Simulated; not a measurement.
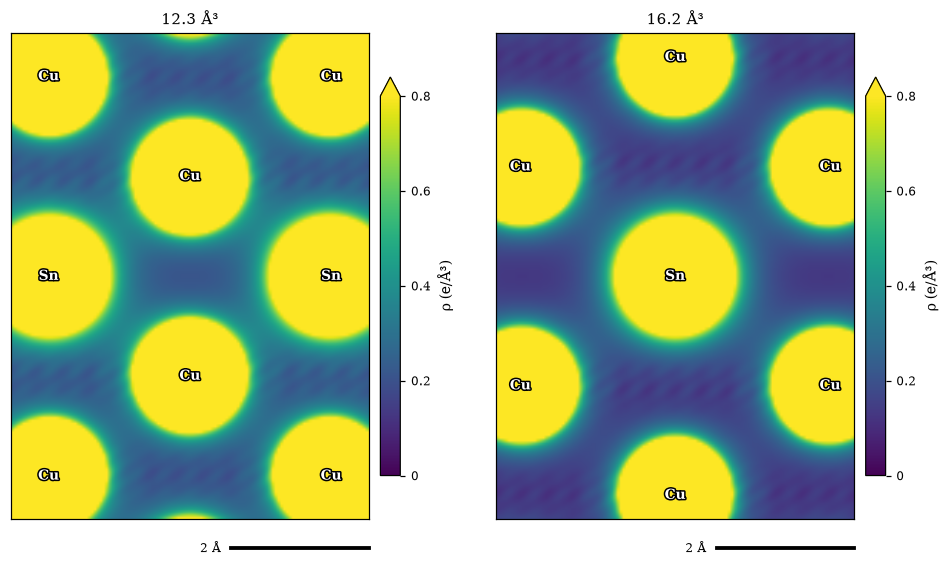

Cu$_{3}$Sn. The valence electron density of cells scaled evenly to different volumes (given per atom above each panel), on the (011̄) plane of each (indices in the axes of the cell below), at one length scale and on one colour scale.

A structure from a database of computed crystals, not necessarily the ambient phase; computed without spin polarisation.

Method: DFT PBE, scalar-relativistic, plane waves, PAW.

The density is the valence pseudo-density of a PAW calculation; it isn't the true density close to the nuclei.

The largest cell:

```yaml
crystal:
  lattice:
    - [0.00000, 3.18850, 3.18850]
    - [3.18850, 0.00000, 3.18850]
    - [3.18850, 3.18850, 0.00000]
  atoms:
    - { symbol: Cu, position: [0.50000, 0.50000, 0.50000] }
    - { symbol: Cu, position: [0.75000, 0.75000, 0.75000] }
    - { symbol: Cu, position: [0.25000, 0.25000, 0.25000] }
    - { symbol: Sn, position: [0.00000, 0.00000, 0.00000] }
```

| volume (Å³/atom) | Cu–Cu contact in the plane (Å) | ρ at its midpoint (e/Å³) | pressure (GPa) | 
| --- | --- | --- | --- |
| 12.30 | 2.519 | 0.293 | 29.7 | 
| 15.43 | 2.716 | ? | ? | 
| 16.21 | 2.761 | 0.187 | −8.3 | 

Question: Estimate the missing row, and compare with the calculation.

Answer: Over the known rows ln ρ falls by 1.86 per Å of Cu–Cu distance (the line through the two), which gives 0.203 e/Å³ at 2.716 Å; the calculation gives 0.203 e/Å³. For the pressure, a straight line in volume between the neighbouring rows gives −0.7 GPa; the calculation gives −4.8, lower because pressure rises ever faster on compression.

Run times: 3 timed runs behind this (PBE single point; inputs of 4 atoms) needed 6.4 to 9.8 s of wall time each, on 2 threads of Arm Neoverse V2. Launch command: `dft run input.yaml --threads 2 --pin off --max-ram 4096MiB --backend cpu --events-out ev --progress --plain --runs-dir out`. The hosts were shared, and the program was a development build.
